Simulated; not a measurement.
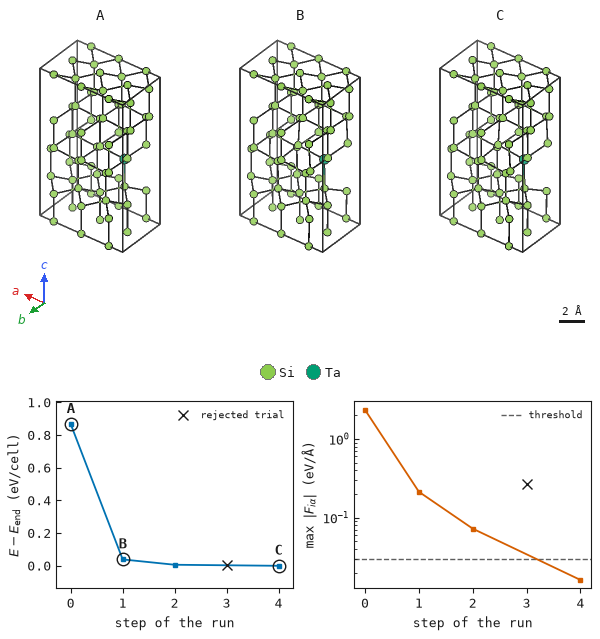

Frames of a relaxation of a defect cell of composition TaSi₄₇ (cell charge +1), marked on the history of the run. Style: ball-and-stick. Shown: the cell of the calculation (origin shifted), from a free direction.

The calculation used DFT, PBE, plane-wave PAW, default files, scalar-relativistic. Set-up: plane-wave cutoff 420 eV; k-point mesh 2 × 3 × 2; occupations fermi dirac; smearing width 0.01 eV; no spin polarisation; atoms relaxed in a fixed cell; force threshold 0.03 eV/Å; at most 40 steps.

> What happens along the run?

The atom that moves furthest is a Si atom (0.20 Å along [2 2 1]). Largest moves by element: Si 0.20 Å, Ta 0.10 Å. The cell doesn't change. Near-neighbour distances that change, for instance: Si–Ta 2.330 → 2.509 Å, Si–Ta 2.382 → 2.488 Å, Si–Si 2.384 → 2.335 Å, Si–Si 2.330 → 2.358 Å. Bond angles that change, for instance: Ta–Si–Si 109.0° → 100.4°, Ta–Si–Si 109.0° → 100.9°, Si–Si–Si 109.0° → 102.0°. The energy falls by 0.868 eV per cell of the calculation in 3 accepted moves (4 points after the start). The largest force component goes from 2.3 to 0.016 eV/Å. The line search rejected the trial step at point 3 of the run, counted from 0. From step 0 to 1: a Si atom moves most (0.18 Å), energy −0.829 eV per cell of the calculation. From step 1 to 4: a Si atom moves most (0.08 Å), energy −39.1 meV per cell of the calculation.

```tsv
step	E − E(0), meV/atom	largest force component, eV/Å	note
0	0.00	2.3358	
1	-17.26	0.2131	
2	-17.94	0.0724	
3	-17.93	0.2710	rejected
4	-18.07	0.0162
```

Limits of the set-up: the periodic images lie only 7.6 Å apart, so the values are limited by the cell's size; the cell is charged, on a uniform background, and energies carry no finite-size correction.

Cost: the run behind this (48 atoms in its input) needed 11 min of wall time on one thread of Arm Neoverse V1, with a peak memory of 1.8 GiB. Command: `dft run input.yaml --threads 1 --pin off --max-ram 3072MiB --backend cpu --events-out ev --progress --plain --runs-dir out`. The host was shared with other jobs. The program was a development build.
